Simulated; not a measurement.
LuBi. A set of calculations on one system.

Space group Fm-3m. The cell comes from a database of computed structures, not from a measurement.

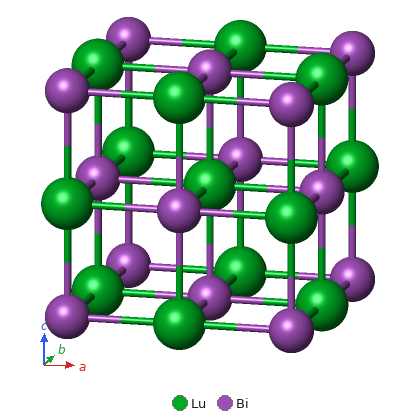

The conventional cell.

Input

```
crystal:
  lattice:
    - [0.0, 3.1019669897, 3.1019669897]
    - [3.1019669897, 0.0, 3.1019669897]
    - [3.1019669897, 3.1019669897, 0.0]
  atoms:
    - { symbol: Lu, position: [0.5, 0.5, 0.5] }
    - { symbol: Bi, position: [0.0, 0.0, 0.0] }
basis:
  ecutwfc: 420
  fft_grid_basis: typed
kpoints:
  mp_grid: { grid: [10, 10, 10] }
hamiltonian:
  xc: pbe
  pseudopotentials: { kind: paw }
scf:
  occupations: { method: gaussian, width: 0.05 }
output:
  forces: true
  stress: true
  eigenvalues: true
  bader: true
  write_density: true
  volumetric_format: npy
  elf: true
```

Launched as:

```sh
dft run input.yaml --threads 1 --pin off --max-ram 2560MiB --backend cpu --events-out ev --progress --plain --runs-dir out
```

The picture shows the conventional cell (a = 6.20 Å, b = 6.20 Å, c = 6.20 Å, α = 90.00°, β = 90.00°, γ = 90.00°).

Level of theory: DFT PBE, scalar-relativistic, plane waves, PAW.

Core electrons are frozen (PAW), so the maps are meaningful between the atoms, not at the nuclei.

## 1. Bonding charge

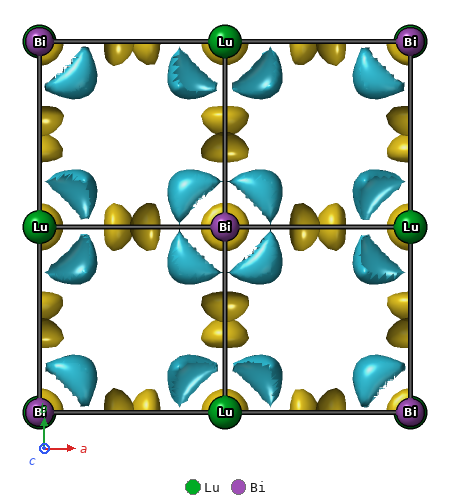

*Deformation density (self-consistent density less superposed neutral spherical atoms): yellow surfaces at +0.04 and cyan ones at −0.04 e/Å³, in the conventional cell seen along the c axis (the regions close to the nuclei are left out). Cores are masked to 1.0 Å (Lu) and 0.9 Å (Bi).*

Q: Where does charge go when the atoms form this crystal?

A: Bi–Lu (3.10 Å): Δρ is +0.04 e/Å³ at the midpoint.
Over the whole cell, outside the masked cores, the largest gain, 0.05 e/Å³, lies 1.3 Å from a bismuth nucleus and 1.8 Å from a lutetium one, and the largest loss lies at the edge of the masked core of Lu.
The rearranged charge, half the integral of |Δρ|, is about 0.24 e an atom.
Bader charges: Lu +1.53 and Bi −1.53 e. Among metals such charges hang on how the charge between the atoms is shared out.

## 2. One group of states

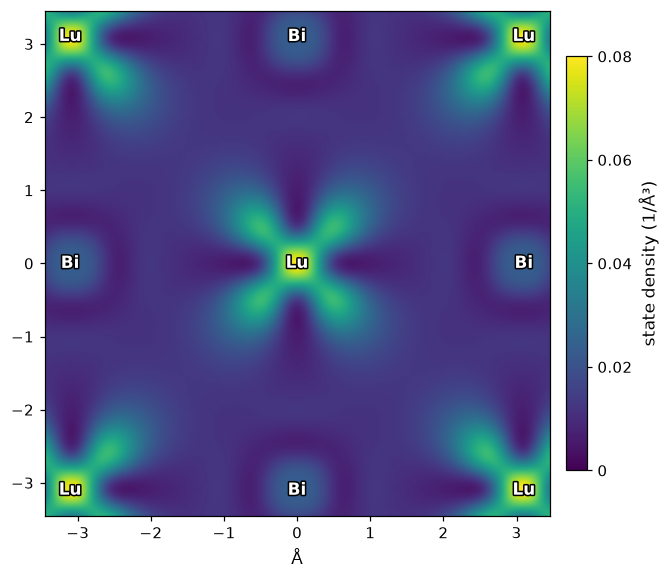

*Density of the Kohn–Sham states from 0.0 to +1.2 eV about the Fermi level (the empty states just over the Fermi level), scaled to one electron a cell: a map on the (100) plane of the conventional cell.*

Q: Describe these states.

A: Löwdin projections on the PAW files' atomic orbitals give Lu 5d (75 %) and Bi 6p (15 %).
In space (atomic cells sized by Bader volumes) the density divides as Bi about 55 % and Lu about 45 %. The two measures disagree here: the projection uses a minimal set of atomic orbitals, while the spatial cells share out diffuse density by volume.

## 3. Change of volume

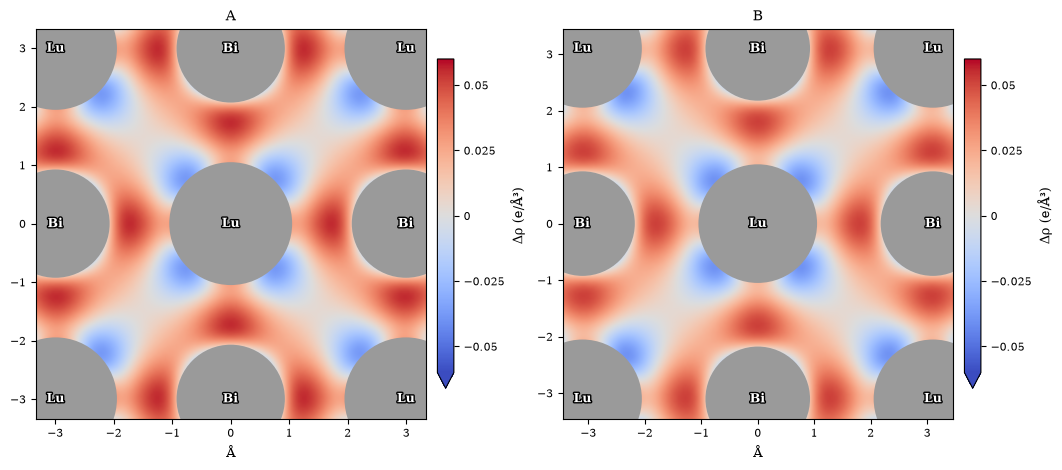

LuBi: deformation density on the (100) plane of the conventional cell at two volumes, with the same fractional coordinates and one colour scale. Grey discs cover the cores. Panel A has 90 % of the volume of panel B.

Q: What changes between the database cell and the scaled one?

A: From B to A, Bi–Lu goes from 3.10 to 2.99 Å, and Δρ at its midpoint from +0.04 to +0.05 e/Å³. The pressure is 0.8 GPa in B and 8.5 GPa in A. The rearranged charge is 0.24 e an atom in B and 0.23 e in A.

## 4. Putting it together

The two pressures give a mean stiffness −ΔP/Δln V of about 73 GPa over this range, with the atoms held at their fractional positions.

Run times: 3 timed runs behind this (inputs of 2 atoms) took 3.8 to 12 s of wall time each, on one thread of Arm Neoverse V2. The hosts were shared, so the times are rough. The program was a development build.
